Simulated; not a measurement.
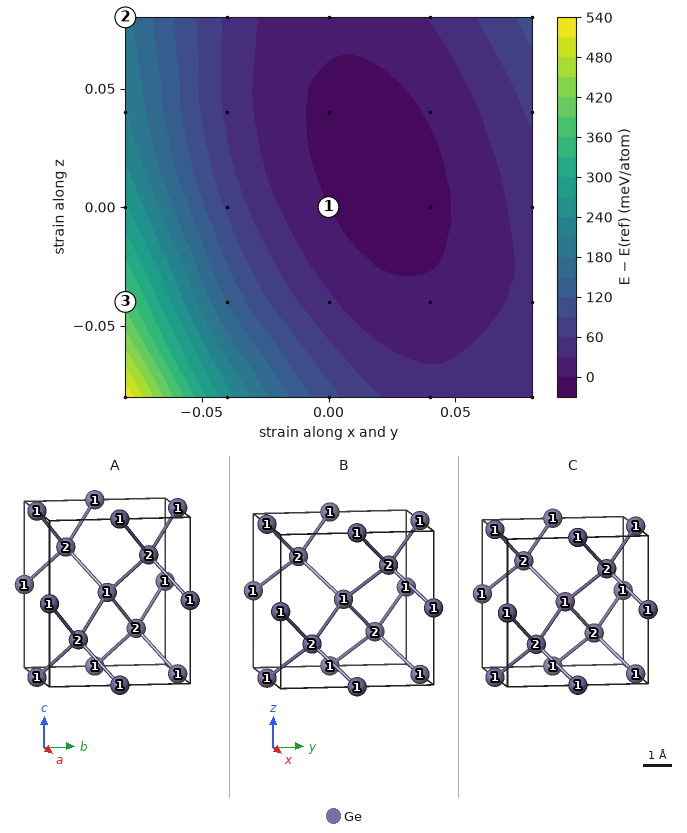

Energy scan for solid Ge (Fd-3m), in which the cell is strained equally along x and y and separately along z, with the atoms kept at their fractional coordinates. x, y and z are the Cartesian axes of the input. The map is interpolated between the computed points (dots). The frames are shuffled; each belongs to one numbered point. A ball-and-stick model of the conventional cell (4 times the calculation's cell), seen slightly off an axis. Lengths and directions refer to the drawn axes.

All numbers below come from an electronic-structure code, DFT PBE, scalar-relativistic, plane waves, PAW. Settings: plane-wave cutoff 420 eV; k-point mesh 14 × 14 × 14; occupations gaussian; smearing width 0.15 eV; no spin polarisation. Energies (free energies at the smearing named) are counted from the cell as listed in its source, which wasn't relaxed.

Question: Which frame belongs to which numbered point?

Answer: Point 1 is frame B, at (0.000, 0.000) and 0 meV/atom; 2 is frame A, at (−0.080, 0.080) and 187 meV/atom; 3 is frame C, at (−0.080, −0.040) and 378 meV/atom. In pairs of (strain along x and y; strain along z): the lowest computed point lies at (0.000, 0.040) (−7 meV/atom), the highest at (−0.080, −0.080) (530 meV/atom). The valley is tilted: raising the in-plane strain is made harder by raising the strain along z. Over the ranges scanned the energy rises more along the first axis, the in-plane strain. The pressure runs from −6.8 GPa at (0.080, 0.080) to 37.0 GPa at (−0.080, −0.080).

Time and hardware: 25 of the runs behind this (PBE single point; inputs of 2 atoms) took 3.5 to 16 s of wall time each (median 8.8 s), on one thread of AMD EPYC 7R43 (Zen 3) or Arm Neoverse V1. Launch command: `dft run input.yaml --threads 1 --pin off --max-ram 2560MiB --backend cpu --events-out ev --progress --plain --runs-dir out`. The hosts were shared, so the times are rough. The program was a development build.
